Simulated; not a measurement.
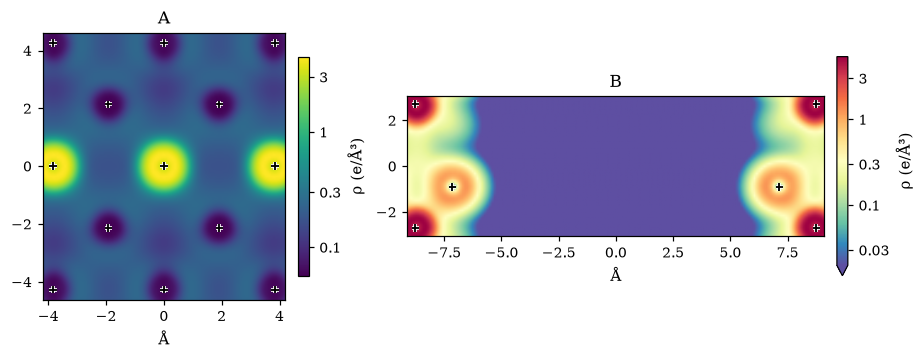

The valence pseudo-density of 2 systems, each on a plane through atoms (crosses mark nuclei in the plane).

These are results of DFT r2SCAN, scalar-relativistic, plane waves, PAW, not measurements.

System 1: TaAl₃, the (010) plane of the conventional cell. Space group I4/mmm.

```cif
data_structure
_symmetry_space_group_name_H-M 'P 1'
_symmetry_Int_Tables_number 1
_cell_length_a 3.8412
_cell_length_b 3.8412
_cell_length_c 8.5402
_cell_angle_alpha 90.000
_cell_angle_beta 90.000
_cell_angle_gamma 90.000
_cell_volume 126.01
loop_
_atom_site_label
_atom_site_type_symbol
_atom_site_fract_x
_atom_site_fract_y
_atom_site_fract_z
_atom_site_occupancy
Ta1 Ta 0.00000 0.00000 0.50000 1
Ta2 Ta 0.50000 0.50000 0.00000 1
Al1 Al 0.00000 0.00000 0.00000 1
Al2 Al 0.50000 0.50000 0.50000 1
Al3 Al 0.00000 0.50000 0.25000 1
Al4 Al 0.50000 0.00000 0.75000 1
Al5 Al 0.50000 0.00000 0.25000 1
Al6 Al 0.00000 0.50000 0.75000 1
```

System 2: WS₂, the (110) plane of the conventional cell. Space group P-6m2; a cell that goes back to a database of computed crystals (as listed there, or changed since), not necessarily the ambient phase; not relaxed (largest force 0.7 eV/Å).

```yaml
crystal:
  lattice:
    - [3.13216, 0.00000, 0.00000]
    - [-1.56608, 2.71253, 0.00000]
    - [0.00000, 0.00000, 17.51099]
  atoms:
    - { symbol: W, position: [0.33333, 0.66667, 0.00000] }
    - { symbol: S, position: [0.66667, 0.33333, 0.90800] }
    - { symbol: S, position: [0.66667, 0.33333, 0.09200] }
```

Match each panel to its system.

Panel A is system 1, TaAl₃: the plane holds Ta and Al. Ta–Al (2.87 Å): ρ is about 0.26 e/Å³ halfway. Panel B is system 2, WS₂: the plane holds W and S. W–S (2.42 Å): ρ is about 0.62 e/Å³ halfway.

Cost: of two timed runs behind this (r2SCAN single point; inputs of 3 to 4 atoms), the shorter took 18 s of wall time and the longer 60 s, on one thread of Arm Neoverse V1 or Arm Neoverse V2. Launch command: `dft run input.yaml --threads 1 --pin off --max-ram 2560MiB --backend cpu --events-out ev --progress --plain --runs-dir out`. The hosts were shared with other jobs. The program was a development build.
